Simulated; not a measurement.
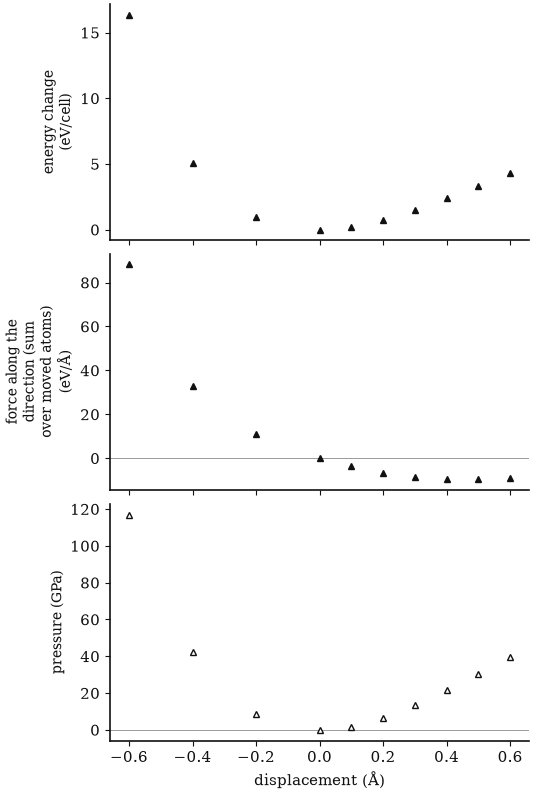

The plot gives the computed energy change, force along the direction (sum over moved atoms) and pressure against displacement for BN, space group P6_3/mmc (No. 194).

The given structure:
```xyz
4
Lattice="2.5010 0.0000 0.0000 -1.2505 2.1659 0.0000 0.0000 0.0000 6.8742" Properties=species:S:1:pos:R:3 pbc="T T T"
B     0.0000    1.4439    1.7185
B     1.2505    0.7220    5.1556
N     0.0000    1.4439    5.1556
N     1.2505    0.7220    1.7185
```

Calculation: one atom of a crystal moved along a line, all else fixed, by plane-wave density functional theory with PAW datasets, free energies less that of the undisturbed cell, pressure positive in compression; scalar-relativistic. Level: r2SCAN, no spin polarisation.

```csv
setting,value
wave cutoff,500 eV
k mesh,12×12×4
occupations,Gaussian
smearing width,0.05 eV
k shift,"(0, 0, 0) (mesh steps)"
start,relaxed
moved atom,1
direction,"(0.7071, 0.7071, 0) (Cartesian unit vector)"
```

### Is the starting structure at a minimum along this coordinate?

Yes: the energy rises on both sides of the starting structure, which is therefore a minimum along this path.

### What does the force along the direction (sum over moved atoms) do across the range?

It goes from 88.3 eV/Å at displacement −0.6 Å to −9.2 eV/Å at 0.6 Å, not monotonically, with a low of −9.6 eV/Å at 0.5 Å, and changes sign near 0.0 Å.

### How does the pressure vary with displacement?

It goes from 117 GPa at displacement −0.6 Å to 39 GPa at 0.6 Å, not monotonically, with a low of 0 GPa at 0.0 Å.

### What does the calculation give for the harmonic force constant k (E = k x²/2 near the start)?

42.3 eV/Å².

Keep in mind: atoms far too close at some points of the scan.

Run times: 10 of the runs behind this (r2SCAN single point; inputs of 4 atoms) needed 2.9 to 17 s of wall time each (median 13 s), on one thread of Intel Xeon Platinum 8488C (Sapphire Rapids). Launch command: `dft run input.yaml --threads 1 --pin off --max-ram 2560MiB --backend cpu --events-out ev --progress --plain --runs-dir out`. The hosts were shared with other jobs. The program was a development build.
